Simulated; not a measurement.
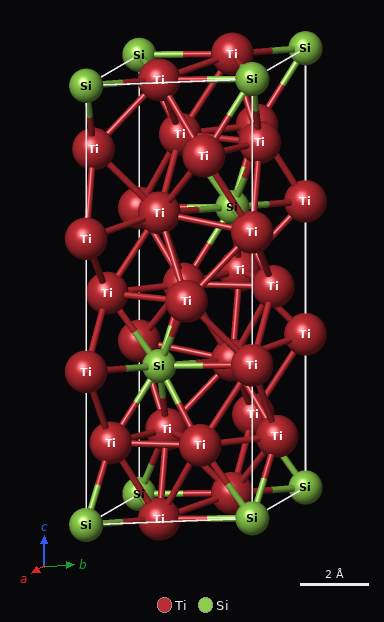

Crystal structure, ball-and-stick style, seen slightly off an axis. One conventional unit cell is framed, with atoms on its boundary repeated.

Ti₅Si, space group R32 (No. 155), a = 5.05 Å, b = 5.05 Å, c = 13.32 Å, α = 90.00°, β = 90.00°, γ = 120.00°.

Method used: DFT PBE, scalar-relativistic, plane waves, PAW. It ran with a cutoff energy of 420 eV, k-points about 0.13 Å⁻¹ apart, Gaussian smearing of 0.15 eV, no spin polarisation.

### What does the calculation say: metal or gapped?

No gap: in this calculation bands cross the Fermi level.

### How far is the cell from zero pressure?

The computed pressure is 0.0 GPa, close to zero.

It goes back to a structure listed in the Materials Project. Earlier steps of the study may have refined or changed the cell and positions. It went into a calculation with the program.

A run of the PBE single point behind this (6 atoms in its input) needed 90 s of wall time on one thread of Intel Xeon 6975P-C (Granite Rapids), with a peak memory of 0.75 GiB. The host was shared with other jobs. The program was a development build.
